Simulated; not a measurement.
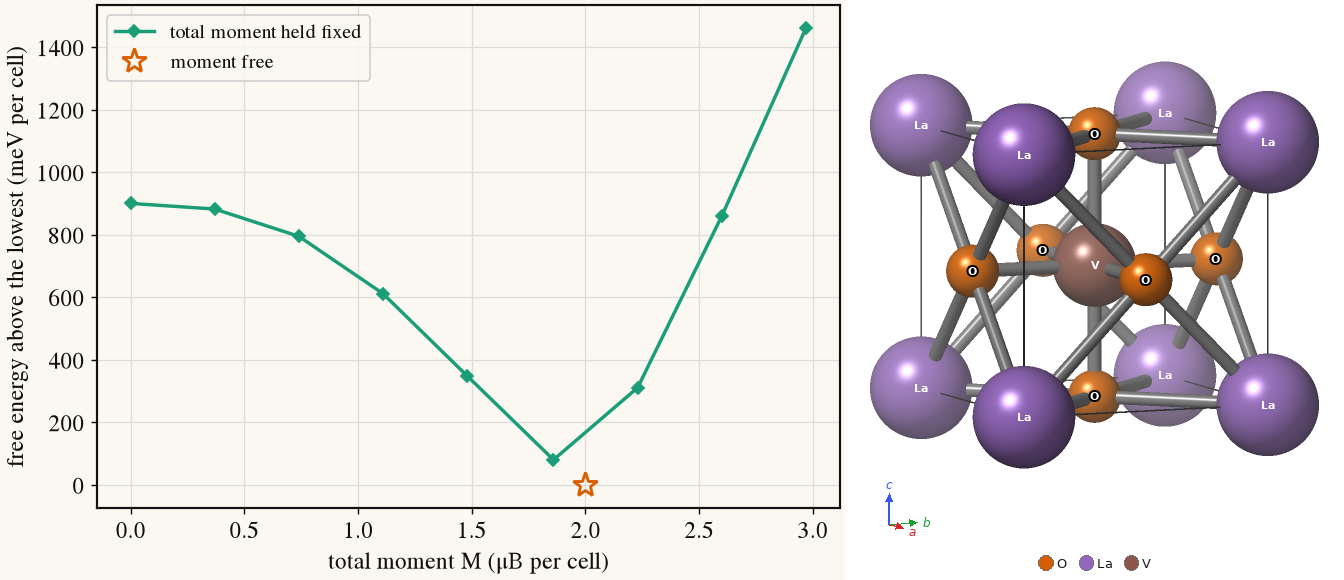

Beside the plot: the structure in its conventional cell.

Fixed-spin-moment scan.
- system: LaVO$_{3}$ (Pm-3m, 5 atoms in the cell)
- method: DFT, PBE+U, PAW, plane waves, scalar-relativistic; cutoff 420 eV, 5×5×5 k-mesh, Fermi–Dirac smearing of 0.05 eV, collinear spins, U = 3.25 eV on V d

**Which total moment is preferred in this cell?**

Among the held moments the energy is lowest at M = 1.9 μB. The best free run ends at M = 2.0 μB, at or below every held value. Antiparallel orders weren't tried, and these are the states found from these starts; lower ones may exist.

**How far does the point at M = 0 lie above the minimum?**

About 900 meV per cell. That run is non-magnetic, so this is the energy of forming the moments.

Timing: 11 timed runs behind this (inputs of 5 atoms) needed 3.4 to 7.9 s of wall time each (median 4.9 s), on 2 threads (processor not recorded). The program was a development build.
